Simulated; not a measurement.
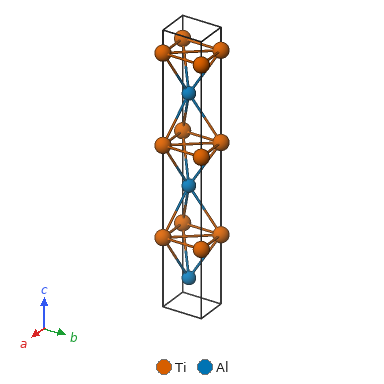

System: TiAl, space group P-6m2 (No. 187). The picture shows the cell.

The given structure:
```
CELL_PARAMETERS angstrom
-2.84782 0.00000 0.00000
-1.42391 -2.46629 0.00000
0.00000 0.00000 13.85983
ATOMIC_POSITIONS crystal
Ti 0.00000 0.00000 0.24998
Ti 0.00000 0.00000 0.58332
Ti 0.00000 0.00000 0.91665
Al 0.33333 0.33333 0.08332
Al 0.33333 0.33333 0.41665
Al 0.33333 0.33333 0.74998
```

How it was computed, with an electronic-structure code: rigid slide of a crystal across a plane by tilting cell vector c, one fault a cell, unrelaxed, by plane-wave density functional theory with PAW datasets, free energies less that of the undisturbed cell; scalar-relativistic. Level: PBEsol, no spin polarisation.

- wave cutoff: 420 eV
- k mesh: 24×24×5
- occupations: Gaussian
- smearing width: 0.15 eV
- k shift: (0, 0, 0) (mesh steps)
- start: relaxed
- height of the cut: 0 (fraction of cell vector c)
- slip vector: (1, 0) (multiples of cell vectors a and b)

The points at slip 0.6 and 0.8 follow from computed ones by symmetry.

Describe the result: the fault energy and shear traction against slip. The slip takes the values 0.0, 0.1, 0.2, 0.3, 0.4, 0.5, 0.6, 0.8.

The highest fault energy among the points, a lower bound to the barrier to rigid slip along this vector, is 1250 mJ/m² at slip 0.5; no local minimum, hence no metastable fault, shows among the points. The shear traction goes from 0.00 GPa at slip 0.0 to −12.67 GPa at 0.8, not monotonically, with a high of 13.36 GPa at 0.3.

```json
{"slip (fraction of the slip vector)": "0.0", "fault energy (mJ/m²)": "0.0", "shear traction (GPa)": "0.00"}
{"slip (fraction of the slip vector)": "0.1", "fault energy (mJ/m²)": "111.6", "shear traction (GPa)": "7.61"}
{"slip (fraction of the slip vector)": "0.2", "fault energy (mJ/m²)": "408.9", "shear traction (GPa)": "12.67"}
{"slip (fraction of the slip vector)": "0.3", "fault energy (mJ/m²)": "791.3", "shear traction (GPa)": "13.36"}
{"slip (fraction of the slip vector)": "0.4", "fault energy (mJ/m²)": "1120.2", "shear traction (GPa)": "8.85"}
{"slip (fraction of the slip vector)": "0.5", "fault energy (mJ/m²)": "1252.8", "shear traction (GPa)": "0.00"}
{"slip (fraction of the slip vector)": "0.6", "fault energy (mJ/m²)": "1120.2", "shear traction (GPa)": "-8.85"}
{"slip (fraction of the slip vector)": "0.8", "fault energy (mJ/m²)": "408.9", "shear traction (GPa)": "-12.67"}
```

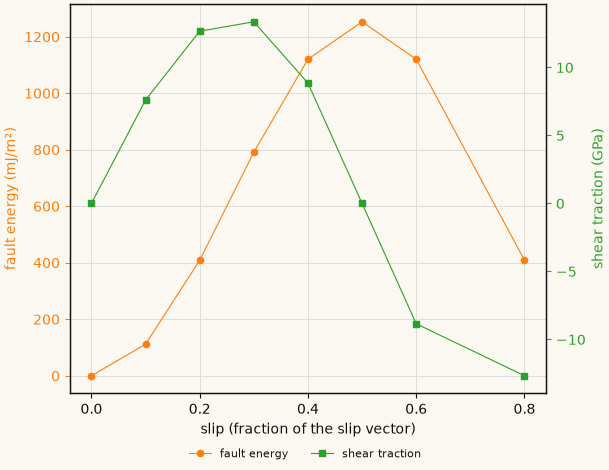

Cost: 6 of the runs behind this (PBEsol single point; inputs of 6 atoms) needed 48 s to 4.7 min of wall time each (median 4.6 min), on 2 threads of Arm Neoverse N1. Launch command: `dft run input.yaml --threads 2 --pin off --max-ram 5120MiB --backend cpu --events-out ev --progress --plain --runs-dir out`. The hosts were shared, so the times are rough. The program was a development build.
